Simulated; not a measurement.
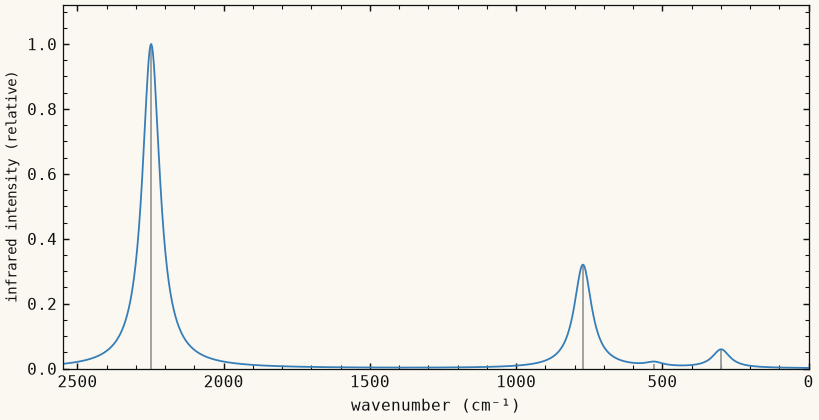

Infrared spectrum of the zone-centre phonons for SiC₂N₄, space group Pn-3m (No. 224). Lines are broadened by Lorentzians of 73 cm⁻¹ full width; the spectrum is scaled to its strongest line. These are zero-field (TO) frequencies; inactive modes don't show. Modes with imaginary frequency are left out of the spectrum.

Six modes are imaginary, the softest at 27.4i cm⁻¹, so the structure is dynamically unstable. The strongest infrared line is at 2248.1 cm⁻¹, followed by 771.6 (32 % of it).

Method: infrared-active and silent optical phonons at the zone centre of an insulator with atoms at rest in the given cell, intensity summed over the level, zero macroscopic field, imaginary frequencies are negative; PAW. Level: PBEsol, no spin polarisation.

- wave cutoff: 420 eV
- k mesh: 4×4×4
- occupations: fixed
- pressure: 0 GPa

The given structure:
```xyz
14
Lattice="6.6683 0.0000 0.0000 0.0000 6.6683 0.0000 0.0000 0.0000 6.6683" Properties=species:S:1:pos:R:3 pbc="T T T"
Si    0.0000    0.0000    0.0000
Si    3.3342    3.3342    3.3342
C     5.0013    5.0013    5.0013
C     5.0013    1.6671    1.6671
C     1.6671    1.6671    5.0013
C     1.6671    5.0013    1.6671
N     5.6980    5.6980    5.6980
N     4.3045    2.3638    2.3638
N     0.9704    0.9704    5.6980
N     2.3638    4.3045    2.3638
N     5.6980    0.9704    0.9704
N     4.3045    4.3045    4.3045
N     0.9704    5.6980    0.9704
N     2.3638    2.3638    4.3045
```

Run time: the PBEsol phonon run behind this took 18 s of wall time on 4 threads of AMD EPYC 9R45 (Zen 5), with a peak memory of 1.8 GiB. The command was `dft run input.yaml --threads 4 --pin off --max-ram 12288MiB --backend cpu --events-out ev --progress --plain --runs-dir out`. The host was shared, so the time is rough. The program was a development build.
